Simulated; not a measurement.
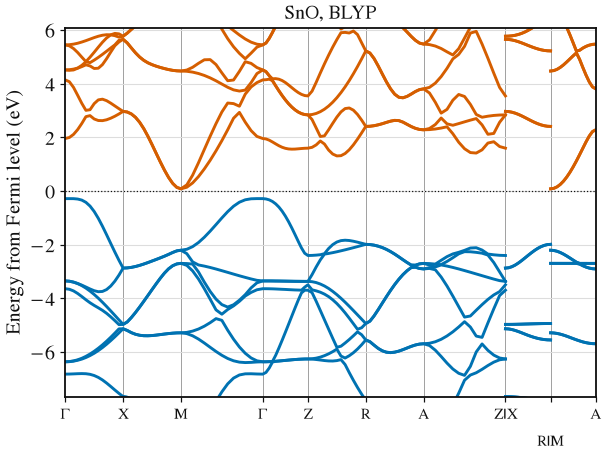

Write a caption that states what the plot shows.

Band structure of SnO, space group P4/nmm, 4 atoms in the cell (a = 3.814 Å, c = 4.887 Å (tetragonal axes)). Computed with an electronic-structure code: BLYP, built-in PAW, no spin polarisation, no spin-orbit coupling, 7×7×6 k mesh, 420 eV cutoff, Fermi-Dirac smearing of 0.05 eV. Energies are counted from the Fermi level.

The material is gapped. The gap along this path is 0.36 eV and indirect, from the valence-band top at Γ to the conduction-band bottom at M; the smallest direct gap is 2.22 eV, between Γ and Z. The top valence level at Γ is a single band, not degenerate (spin aside). The top valence band spans 2.6 eV and the lowest conduction band 2.9 eV. The direct gaps are 5.84 eV at X, 2.29 eV at M and 4.40 eV at R.

The PAW data sets were made with another functional. LDA, GGA and most meta-GGA functionals understate gaps. The cell is at 8 GPa in this functional. The usual form of SnO is litharge (tetragonal).

Timing: the BLYP band structure behind this (4 atoms in its input) took 14 s of wall time on 2 threads of Intel Xeon at 2.5 GHz (Skylake/Cascade Lake), with a peak memory of 0.41 GiB. The host was shared with other jobs. The program was a development build.
